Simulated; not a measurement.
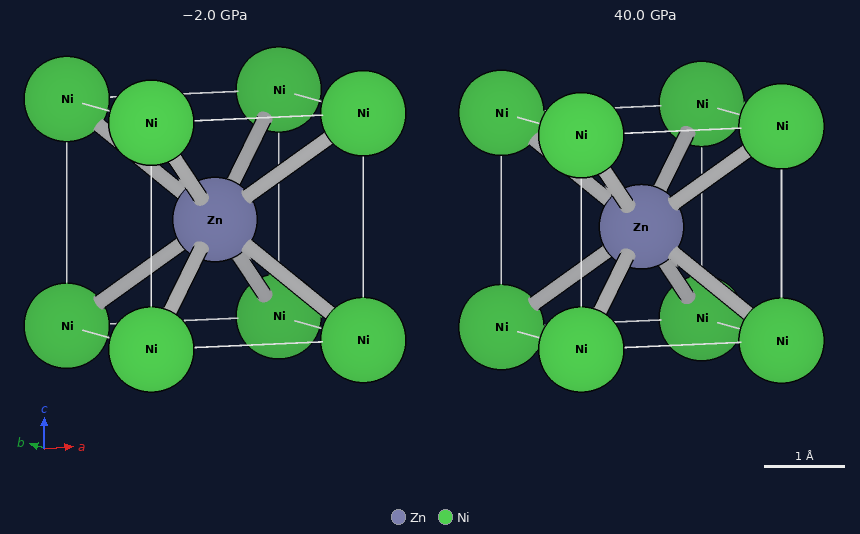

Crystalline ZnNi (set up in Pm-3m), relaxed (cell and atoms) at several target pressures. The picture shows the first and the last member. A ball-and-stick model of the cell of the calculation, seen slightly off an axis.

Computed with an electronic-structure code: DFT PBEsol, scalar-relativistic, plane waves, PAW. Settings: plane-wave cutoff 420 eV; k-point mesh 14 × 14 × 14 at −2.0 to 20.0, 16 × 16 × 16 at 40.0 GPa; occupations gaussian; smearing width 0.1 eV; no spin polarisation; cell and atoms relaxed; force threshold 0.008 eV/Å.

| pressure (GPa) | volume (Å³/atom) | a (Å) |
| --- | --- | --- |
| −2.0 | 11.611 | 2.853 |
| 0.0 | 11.473 | 2.842 |
| 2.0 | ? | ? |
| 5.0 | 11.163 | 2.816 |
| 10.0 | 10.899 | 2.793 |
| 20.0 | 10.456 | 2.755 |
| 40.0 | 9.791 | 2.695 |

One row is withheld. What does the calculation give there?

Murnaghan's form V = V₀(1 + B′P/B₀)^(−1/B′), with V₀ = 11.473 Å³ from the row at zero pressure, fits the other rows with B₀ = 173 GPa and B′ = 4.49 (largest miss 0.003 Å³). At 2.0 GPa it gives 11.473 × (1 + 4.49 × 2.0/173)^(−1/4.49) = 11.344 Å³ per atom. The calculation gives 11.344 Å³/atom (a = 2.831 Å). The estimate is right to the digits shown. From the first member to the last: Ni–Zn 2.471 → 2.334 Å.

The whole series:

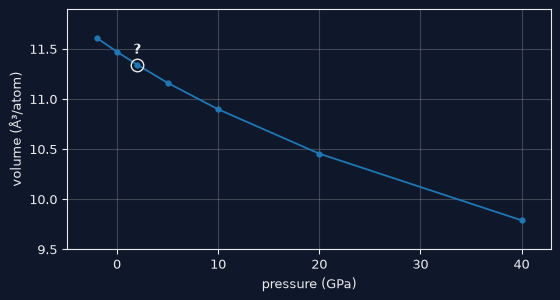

Whether another phase lies lower wasn't checked.

Limits of the set-up: an element that often carries a moment was run without spin polarisation.

Timing: 7 of the runs behind this (inputs of 2 atoms) needed 6.1 to 16 s of wall time each (median 12 s), on one thread of Arm Neoverse V2. For example: PBEsol cell relaxation, 6.1 s. Launch command of the longest: `dft run input.yaml --threads 1 --pin off --max-ram 2560MiB --backend cpu --events-out ev --progress --plain --runs-dir out`. The hosts were shared, so the times are rough. The program was a development build.
